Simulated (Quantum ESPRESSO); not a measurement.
Run report: BaTiO3, band-structure run (part 3 of 3)

BaTiO3 (5 atoms in the cell); Kohn-Sham DFT of a periodic cell, r2SCAN, SG15 PBE 1.2, no spin polarisation (Quantum ESPRESSO 7.5); cutoff 1197.3 eV, 5×5×5 k-mesh, fermi-dirac of 0.05 eV. The structure derives from an entry of the Crystallography Open Database.

Geometry of the input (Å; fractional positions):
```
2.8274  1.6324  2.3184
-2.8274  1.6324  2.3184
0.0000  -3.2648  2.3184
Ba 0.0000  0.0000  0.0000
Ti 0.4845  0.4845  0.4845
O  0.5086  0.0175  0.5086
O  0.0175  0.5086  0.5086
O  0.5086  0.5086  0.0175
```

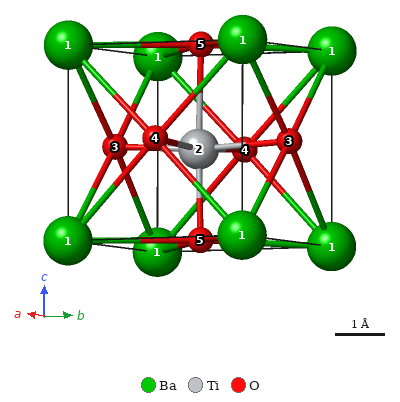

**Figure 1.** The structure as given in the input (ball-and-stick view of the cell of the calculation, seen at an oblique angle; atoms are numbered from 1 in the order of the input). An atom can appear more than once, as a periodic image.

Output, continued:
```
          k = 0.4492 0.2593-0.3652 (  6027 PWs)   bands (ev):

   -48.9718 -24.0456 -24.0454 -24.0131 -15.3225  -7.6225  -7.2680  -7.2509
    -0.3960  -0.3905  -0.0247   5.8386   6.3368   6.5780   7.1737   7.4850
     7.7755   9.1926   9.3121   9.7712  14.2771  14.4538  14.6828  16.6489
    18.0796  18.4739  18.9599  19.3681

          k = 0.4492 0.0864-0.2435 (  6054 PWs)   bands (ev):

   -48.9723 -24.0471 -24.0157 -24.0131 -15.3663  -7.8821  -7.3064  -7.2318
    -0.2646  -0.1558   0.1938   6.0093   6.6550   7.0490   7.1897   7.6066
     8.0035   9.0654   9.2113   9.2844  13.6819  14.2473  14.3875  16.3180
    17.3437  18.2472  18.6418  19.2874

          k = 0.2995 0.0000 0.0000 (  6036 PWs)   bands (ev):

   -48.9733 -24.0178 -24.0153 -23.9961 -15.4552  -8.0074  -7.3660  -7.3371
    -0.1425   0.0023   0.1355   6.7899   7.0743   7.5205   7.8045   8.0747
     8.4820   8.8281   9.2487   9.4591  13.2408  13.4768  13.6345  15.3910
    16.3799  16.8617  17.1155  19.2016

          k = 0.2995-0.1729 0.1217 (  6032 PWs)   bands (ev):

   -48.9729 -24.0176 -24.0156 -24.0140 -15.4217  -7.9195  -7.3438  -7.3411
    -0.1873  -0.1857   0.2941   6.5199   7.0295   7.1706   7.7556   7.7735
     8.0274   9.0811   9.3055   9.3389  13.4910  13.7271  13.7565  16.3286
    16.3781  17.4382  17.4459  18.9169

          k = 0.2995-0.3458 0.2435 (  6054 PWs)   bands (ev):

   -48.9723 -24.0471 -24.0157 -24.0131 -15.3663  -7.8821  -7.3064  -7.2318
    -0.2646  -0.1558   0.1938   6.0093   6.6550   7.0490   7.1897   7.6066
     8.0035   9.0654   9.2113   9.2844  13.6819  14.2473  14.3875  16.3180
    17.3437  18.2472  18.6418  19.2875

          k = 0.2995 0.3458-0.2435 (  6054 PWs)   bands (ev):

   -48.9723 -24.0471 -24.0157 -24.0131 -15.3663  -7.8821  -7.3064  -7.2318
    -0.2646  -0.1558   0.1938   6.0093   6.6550   7.0490   7.1897   7.6066
     8.0035   9.0654   9.2113   9.2844  13.6819  14.2473  14.3875  16.3180
    17.3437  18.2472  18.6418  19.2875

          k = 0.2995 0.1729-0.1217 (  6032 PWs)   bands (ev):

   -48.9729 -24.0176 -24.0156 -24.0140 -15.4217  -7.9195  -7.3438  -7.3411
    -0.1873  -0.1857   0.2941   6.5199   7.0295   7.1706   7.7556   7.7735
     8.0273   9.0811   9.3055   9.3389  13.4910  13.7271  13.7565  16.3286
    16.3781  17.4382  17.4459  18.9169

          k = 0.2995 0.1729 0.2435 (  6026 PWs)   bands (ev):

   -48.9731 -24.0492 -23.9958 -23.9956 -15.4217  -8.1956  -7.3671  -7.1403
     0.0364   0.0407   0.2163   6.1137   7.2825   7.2948   7.9274   7.9488
     8.3353   8.3940   9.0515   9.1476  13.0024  14.1333  14.2378  14.9905
    16.6552  17.5049  17.9331  19.0393

          k = 0.2995-0.0000 0.3652 (  6050 PWs)   bands (ev):

   -48.9727 -24.0481 -24.0151 -23.9950 -15.3934  -8.0420  -7.3386  -7.2035
    -0.0795   0.0999   0.1189   6.0610   6.8766   7.0802   7.3058   7.8054
     8.3573   8.7219   9.0026   9.3079  13.4309  14.1784  14.2873  15.4645
    17.1945  17.8688  18.6355  19.5653

          k = 0.2995-0.1729 0.4869 (  6046 PWs)   bands (ev):

   -48.9721 -24.0464 -24.0463 -23.9939 -15.3462  -7.7968  -7.3107  -7.2748
    -0.1886  -0.1023   0.2248   5.8590   6.1763   6.3358   7.3198   7.3962
     8.3637   8.8502   9.0801   9.7825  14.1909  14.2489  14.5926  15.6235
    18.2002  18.4967  18.9002  20.3445

          k = 0.2995 0.5187 0.0000 (  6042 PWs)   bands (ev):

   -48.9721 -24.0472 -24.0455 -23.9939 -15.3459  -7.7977  -7.3175  -7.2682
    -0.1931  -0.0933   0.2247   5.8372   6.0844   6.4538   7.2920   7.4262
     8.3632   8.8912   9.0304   9.7852  14.1748  14.2475  14.5983  15.6187
    18.1690  18.5280  18.9161  20.3447

          k = 0.2995 0.3458 0.1217 (  6047 PWs)   bands (ev):

   -48.9727 -24.0482 -24.0151 -23.9950 -15.3929  -8.0435  -7.3395  -7.2030
    -0.0849   0.1027   0.1285   6.0382   6.7687   7.2160   7.3005   7.8167
     8.3867   8.6795   8.9886   9.3308  13.4169  14.1573  14.2903  15.4607
    17.2037  17.8614  18.6351  19.5665

          k = 0.1497 0.2593 0.3652 (  6050 PWs)   bands (ev):

   -48.9727 -24.0481 -24.0151 -23.9950 -15.3934  -8.0420  -7.3386  -7.2035
    -0.0795   0.0999   0.1189   6.0610   6.8766   7.0802   7.3058   7.8054
     8.3573   8.7219   9.0025   9.3079  13.4309  14.1784  14.2873  15.4645
    17.1945  17.8688  18.6355  19.5564

          k = 0.1497 0.0864 0.4869 (  6056 PWs)   bands (ev):

   -48.9723 -24.0471 -24.0144 -24.0143 -15.3669  -7.8843  -7.3039  -7.2288
    -0.2658  -0.1529   0.1795   6.0345   6.7370   7.0849   7.1485   7.6028
     7.9703   8.9367   9.2439   9.2452  13.8139  14.3081  14.3364  16.2669
    17.3645  18.2678  18.6676  19.4078

          k = 0.1497-0.0864 0.6087 (  6036 PWs)   bands (ev):

   -48.9718 -24.0456 -24.0453 -24.0132 -15.3228  -7.6276  -7.2679  -7.2439
    -0.3916  -0.3872  -0.0405   5.8653   6.3312   6.6184   7.2122   7.4915
     7.6885   9.1238   9.3142   9.7753  14.3819  14.4440  14.6655  16.6241
    18.1221  18.5432  18.9640  19.3299

          k = 0.1497 0.6051 0.1217 (  6023 PWs)   bands (ev):

   -48.9718 -24.0464 -24.0446 -24.0131 -15.3224  -7.6256  -7.2746  -7.2412
    -0.3996  -0.3797  -0.0330   5.8308   6.2955   6.6587   7.1840   7.5313
     7.7022   9.1661   9.3000   9.7750  14.3311  14.4342  14.6776  16.6301
    18.0900  18.5363  18.9838  19.2799

          k = 0.1497 0.4322 0.2435 (  6054 PWs)   bands (ev):

   -48.9723 -24.0471 -24.0157 -24.0131 -15.3663  -7.8821  -7.3064  -7.2318
    -0.2646  -0.1558   0.1938   6.0093   6.6550   7.0490   7.1897   7.6066
     8.0035   9.0654   9.2113   9.2844  13.6819  14.2473  14.3875  16.3180
    17.3437  18.2472  18.6418  19.2874

          k =-0.0000 0.3458 0.4869 (  6046 PWs)   bands (ev):

   -48.9721 -24.0464 -24.0462 -23.9939 -15.3462  -7.7968  -7.3107  -7.2748
    -0.1886  -0.1023   0.2248   5.8590   6.1763   6.3358   7.3198   7.3962
     8.3637   8.8502   9.0801   9.7825  14.1909  14.2489  14.5926  15.6235
    18.2002  18.4967  18.9002  20.3443

          k =-0.0000 0.1729 0.6087 (  6036 PWs)   bands (ev):

   -48.9718 -24.0456 -24.0453 -24.0132 -15.3228  -7.6276  -7.2679  -7.2439
    -0.3916  -0.3872  -0.0405   5.8653   6.3312   6.6184   7.2122   7.4915
     7.6885   9.1238   9.3142   9.7753  14.3819  14.4440  14.6655  16.6241
    18.1221  18.5432  18.9640  19.3303

          k =-0.0000-0.0000 0.7304 (  6022 PWs)   bands (ev):

   -48.9712 -24.0442 -24.0442 -24.0437 -15.2841  -7.3387  -7.1960  -7.1960
    -0.7019  -0.7019  -0.5126   5.7317   6.3352   6.3352   7.2958   7.5700
     7.5700   9.6900   9.6900   9.8350  14.7040  14.8309  14.8309  17.5872
    17.5872  18.0237  18.6691  18.6691

          k =-0.0000 0.6916 0.2435 (  6025 PWs)   bands (ev):

   -48.9712 -24.0452 -24.0442 -24.0427 -15.2839  -7.3311  -7.2048  -7.1961
    -0.7026  -0.7013  -0.5090   5.6956   6.3377   6.3607   7.2610   7.5678
     7.6152   9.6998   9.7127   9.8197  14.6667  14.8389  14.8417  17.5015
    17.5588  18.1368  18.6062  18.7008

          k =-0.0000 0.5187 0.3652 (  6027 PWs)   bands (ev):

   -48.9718 -24.0456 -24.0454 -24.0131 -15.3225  -7.6225  -7.2680  -7.2509
    -0.3960  -0.3905  -0.0247   5.8386   6.3368   6.5780   7.1737   7.4850
     7.7755   9.1926   9.3121   9.7712  14.2771  14.4538  14.6828  16.6489
    18.0796  18.4739  18.9599  19.3681

          k = 0.5989 0.0000-0.0000 (  6042 PWs)   bands (ev):

   -48.9721 -24.0472 -24.0455 -23.9939 -15.3459  -7.7978  -7.3175  -7.2682
    -0.1931  -0.0933   0.2247   5.8372   6.0844   6.4539   7.2920   7.4262
     8.3632   8.8912   9.0304   9.7852  14.1748  14.2475  14.5983  15.6187
    18.1690  18.5280  18.9161  20.3434

          k = 0.5989-0.1729 0.1217 (  6023 PWs)   bands (ev):

   -48.9718 -24.0464 -24.0446 -24.0131 -15.3224  -7.6256  -7.2746  -7.2412
    -0.3996  -0.3797  -0.0330   5.8308   6.2955   6.6587   7.1840   7.5313
     7.7022   9.1661   9.3000   9.7750  14.3311  14.4342  14.6776  16.6301
    18.0900  18.5363  18.9838  19.2799

          k = 0.5989-0.3458 0.2435 (  6025 PWs)   bands (ev):

   -48.9712 -24.0452 -24.0442 -24.0427 -15.2839  -7.3311  -7.2048  -7.1961
    -0.7026  -0.7013  -0.5090   5.6956   6.3377   6.3607   7.2610   7.5679
     7.6152   9.6998   9.7127   9.8197  14.6667  14.8389  14.8417  17.5015
    17.5588  18.1368  18.6062  18.7008

          k = 0.5989 0.3458-0.2435 (  6025 PWs)   bands (ev):

   -48.9712 -24.0452 -24.0442 -24.0427 -15.2839  -7.3311  -7.2048  -7.1961
    -0.7026  -0.7013  -0.5090   5.6956   6.3377   6.3607   7.2610   7.5678
     7.6152   9.6998   9.7127   9.8197  14.6667  14.8389  14.8417  17.5015
    17.5588  18.1368  18.6062  18.7008

          k = 0.5989 0.1729-0.1217 (  6023 PWs)   bands (ev):

   -48.9718 -24.0464 -24.0446 -24.0131 -15.3224  -7.6256  -7.2746  -7.2412
    -0.3996  -0.3797  -0.0330   5.8308   6.2955   6.6587   7.1840   7.5313
     7.7022   9.1661   9.3000   9.7750  14.3311  14.4342  14.6776  16.6301
    18.0900  18.5363  18.9839  19.2799

          k = 0.4492 0.0864 0.1217 (  6047 PWs)   bands (ev):

   -48.9727 -24.0482 -24.0151 -23.9950 -15.3929  -8.0435  -7.3395  -7.2030
    -0.0849   0.1027   0.1285   6.0382   6.7687   7.2160   7.3005   7.8167
     8.3867   8.6795   8.9886   9.3308  13.4169  14.1573  14.2903  15.4607
    17.2037  17.8614  18.6351  19.5661

          k = 0.4492-0.0864 0.2435 (  6054 PWs)   bands (ev):

   -48.9723 -24.0471 -24.0157 -24.0131 -15.3663  -7.8821  -7.3064  -7.2318
    -0.2646  -0.1558   0.1938   6.0093   6.6550   7.0490   7.1897   7.6066
     8.0035   9.0654   9.2113   9.2844  13.6819  14.2473  14.3875  16.3180
    17.3437  18.2472  18.6418  19.2875

          k = 0.4492-0.2593 0.3652 (  6027 PWs)   bands (ev):

   -48.9718 -24.0456 -24.0454 -24.0131 -15.3225  -7.6225  -7.2680  -7.2509
    -0.3960  -0.3905  -0.0247   5.8386   6.3368   6.5780   7.1737   7.4850
     7.7755   9.1926   9.3121   9.7712  14.2771  14.4538  14.6828  16.6489
    18.0796  18.4739  18.9599  19.3683

          k = 0.4492 0.4322-0.1217 (  6023 PWs)   bands (ev):

   -48.9718 -24.0464 -24.0446 -24.0131 -15.3224  -7.6256  -7.2746  -7.2412
    -0.3996  -0.3797  -0.0330   5.8308   6.2955   6.6587   7.1840   7.5313
     7.7022   9.1661   9.3000   9.7750  14.3311  14.4342  14.6776  16.6301
    18.0900  18.5363  18.9838  19.2799

          k = 0.4492 0.2593 0.0000 (  6046 PWs)   bands (ev):

   -48.9723 -24.0472 -24.0144 -24.0143 -15.3663  -7.8862  -7.3040  -7.2298
    -0.2643  -0.1555   0.1916   5.9932   6.6346   7.0996   7.2980   7.5854
     7.9683   8.9449   9.2301   9.2695  13.7991  14.2569  14.3397  16.2736
    17.3771  18.2546  18.6495  19.4046

     the Fermi energy is    10.9569 ev

!    total energy              =    -263.54262418 Ry
     estimated scf accuracy    <          2.7E-09 Ry
     smearing contrib. (-TS)   =      -0.00000000 Ry
     internal energy E=F+TS    =    -263.54262418 Ry

     The total energy is F=E-TS. E is the sum of the following terms:
     one-electron contribution =     -73.38906458 Ry
     hartree contribution      =      59.61814926 Ry
     xc contribution           =     -43.29831140 Ry
     ewald contribution        =    -206.47339746 Ry

     convergence has been achieved in  15 iterations

     Forces acting on atoms (cartesian axes, Ry/au):

     atom    1 type  1   force =    -0.00000008    0.00000036   -0.00129511
     atom    2 type  2   force =    -0.00000004    0.00000010    0.01252528
     atom    3 type  3   force =     0.00431743   -0.00249220   -0.00374283
     atom    4 type  3   force =    -0.00431669   -0.00249386   -0.00374398
     atom    5 type  3   force =    -0.00000062    0.00498561   -0.00374336

     Total force =     0.016588     Total SCF correction =     0.000006

     Computing stress (Cartesian axis) and pressure

          total   stress  (Ry/bohr**3)                   (kbar)     P=       15.69
   0.00010874  -0.00000000  -0.00000000           16.00       -0.00       -0.00
  -0.00000000   0.00010874   0.00000000           -0.00       16.00        0.00
  -0.00000000   0.00000000   0.00010242           -0.00        0.00       15.07

=------------------------------------------------------------------------------=
   JOB DONE.
=------------------------------------------------------------------------------=
```

Summary:

- outcome: converged
- space group (tolerance 0.01 Å): R3m (160)
- electrons treated: 40
- free energy: −3585.6801 eV
- Fermi energy: 10.957 eV
- gap on the k-point mesh: 3.03 eV
- gap on the band path: 2.91 eV
- pressure: 1.57 GPa
- largest force (length of the vector): 0.322 eV/Å
- hardware: 4 threads of AMD EPYC (Zen 3), 16 GiB of memory available, shared host
- wall time: 4.3 min (CPU time 17 min)
- peak memory: 0.44 GiB

Further notes kept with the run: potentials made for another functional. Points of doubt noted for this run: potentials made for another functional.
